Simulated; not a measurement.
Al$_{3}$Cu: several calculations on one system

## 1. Vibrations

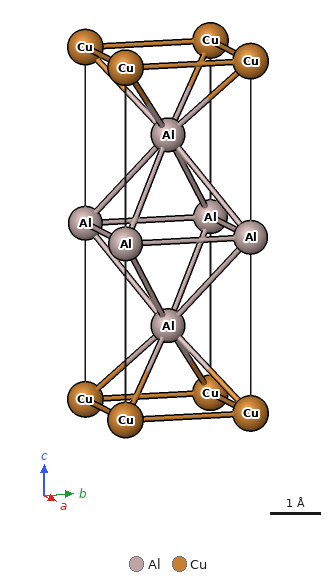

Phonons of solid Al₃Cu relaxed at 25 GPa, at the zone centre. A ball-and-stick model of the cell of the calculation, seen slightly off an axis.

Method: DFT PBE, scalar-relativistic, plane waves, PAW. Set-up: plane-wave cutoff 420 eV; k-point mesh 16 × 16 × 6; occupations fermi dirac; smearing width 0.15 eV; target pressure 25 GPa; no spin polarisation.

The frequencies depend somewhat on the k-mesh and the smearing.

Question: Give the spectrum at this point.

Answer: The calculation's cell holds 4 atoms, so there are 9 optical modes, in 6 levels. The optical modes span 2E_u + E_g + 2A₂u + A₁g. No level is unstable.

```csv
level,symmetry,frequency (cm⁻¹),activity
1,E_u,159,infrared-active
2,E_g,222,Raman-active
3,A₂u,257,infrared-active
4,E_u,278,infrared-active
5,A₁g,322,Raman-active
6,A₂u,401,infrared-active
```

The crystal is a metal, so free carriers screen the infrared response.

The modes drawn as arrows (one member of each degenerate set):

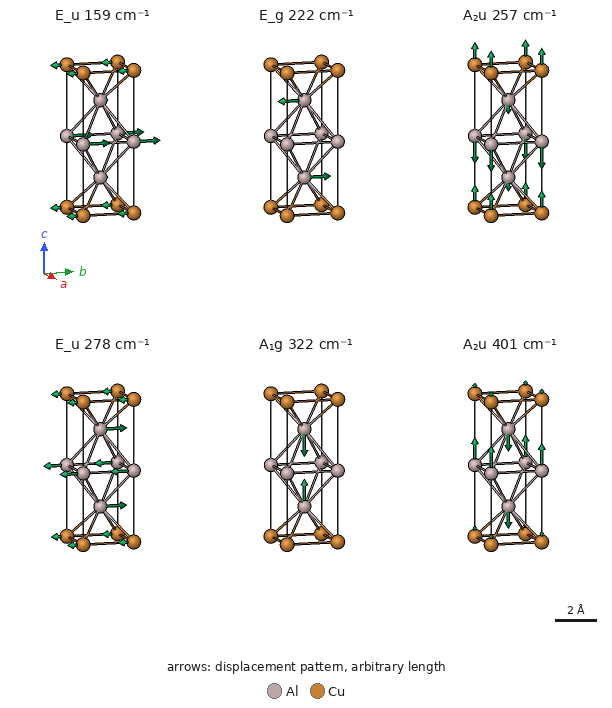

## 2. One mode

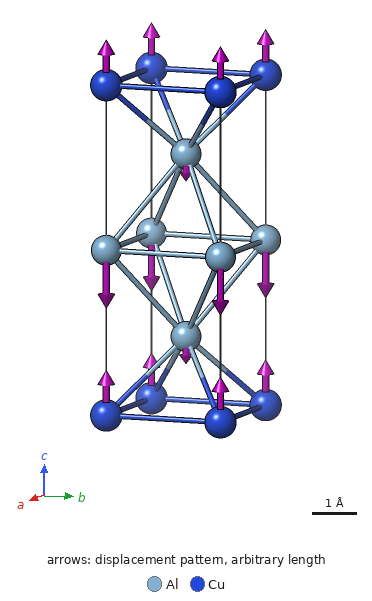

One vibrational mode of solid Al₃Cu at the zone centre. Displacements are drawn as purple arrows; their common scale and sign are arbitrary. A ball-and-stick model of the cell of the calculation, seen slightly off an axis.

Level of theory: DFT PBE, scalar-relativistic, plane waves, PAW. Set-up: plane-wave cutoff 420 eV; k-point mesh 16 × 16 × 6; occupations fermi dirac; smearing width 0.15 eV; no spin polarisation.

The frequencies depend somewhat on the k-mesh and the smearing.

### What mode is this, and where does it lie in the spectrum?

This is the A₂u mode at 5.66 THz, optical level 3 of 6, counted from below, infrared-active by symmetry. The Al (1b) and Al (2h) sublattices move against the Cu sublattice, along c; the kinetic energy is shared as Al 51 %, Cu 49 %. The crystal is a metal, so free carriers screen the infrared response.

## 3. One mode

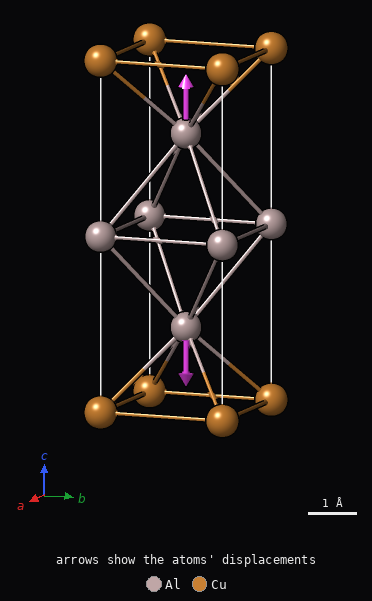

One vibrational mode of crystalline Al3Cu at 0.98 times its rest volume at the zone centre. The pink arrows give the relative displacements of the atoms. Style: ball-and-stick. Shown: the cell of the calculation, slightly off an axis.

The calculation used an electronic-structure code, DFT PBE, scalar-relativistic, plane waves, PAW. Settings: plane-wave cutoff 420 eV; k-point mesh 16 × 16 × 6; occupations fermi dirac; smearing width 0.15 eV; no spin polarisation.

The frequencies depend somewhat on the k-mesh and the smearing.

Give the symmetry, activity and frequency of this mode.

This is the A₁g mode at 247 cm⁻¹, optical level 5 of 6, counted from below, Raman-active by symmetry. The Al (1b) and Cu atoms stay at rest; all motion is along c; atoms of one kind move against one another, with no net shift of their sublattice.

## 4. Softest mode

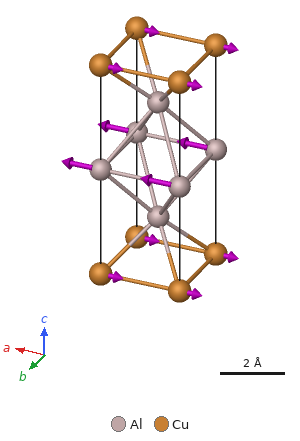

The lowest optical mode of a crystal of Al$_{3}$Cu relaxed at 8 GPa, space group P4/mmm (No. 123), at the zone centre. The purple arrows are the displacements of the atoms (eigenvector over the root of the mass), of arbitrary overall length and sign. Style: ball-and-stick. Shown: the cell of the calculation, from a free direction.

Method: DFT PBE, scalar-relativistic, plane waves, PAW.

Input
```yaml
crystal:
  lattice:
    - [2.7421037453, 0.0, 0.0]
    - [0.0, 2.7421037453, 0.0]
    - [0.0, 0.0, 7.459245318]
  atoms:
    - { symbol: Al, position: [0.0, 0.0, 0.5] }
    - { symbol: Al, position: [0.5, 0.5, 0.2261460983] }
    - { symbol: Al, position: [0.5, 0.5, 0.7738539017] }
    - { symbol: Cu, position: [0.0, 0.0, 0.0] }
basis:
  ecutwfc: 420
kpoints:
  mp_grid: { grid: [16, 16, 6] }
hamiltonian:
  xc: pbe
scf:
  occupations: { method: fermi_dirac, width: 0.15 }
output:
  eigenvalues: true
phonons:
  method: dfpt
  eigenvectors: true
```

Run as
```bash
dft run input.yaml --threads 1 --pin off --max-ram 3072MiB --backend cpu --events-out ev --progress --plain --runs-dir out
```

The frequencies depend somewhat on the k-mesh and the smearing.

### Is the structure stable against all modes at this point?

Yes: this softest mode has a real frequency, and so have all others here. That speaks for this wave vector alone: the rest of the zone wasn't checked in this run. This is the E_u mode (doubly degenerate; one member of the set is drawn) at 3.59 THz, the lowest optical level, infrared-active by symmetry. The Al (2h) atoms hardly move; the Al (1b) sublattice moves against the Cu sublattice, along a; the kinetic energy is shared as Al 67 %, Cu 33 %. The crystal is a metal, so free carriers screen the infrared response.

Time and hardware: 4 timed runs behind this (PBE phonon) took 63 s to 2.1 min of wall time each, on one thread of AMD EPYC 9R45 (Zen 5) or Intel Xeon 6975P-C (Granite Rapids). The hosts were shared, and the program was a development build.
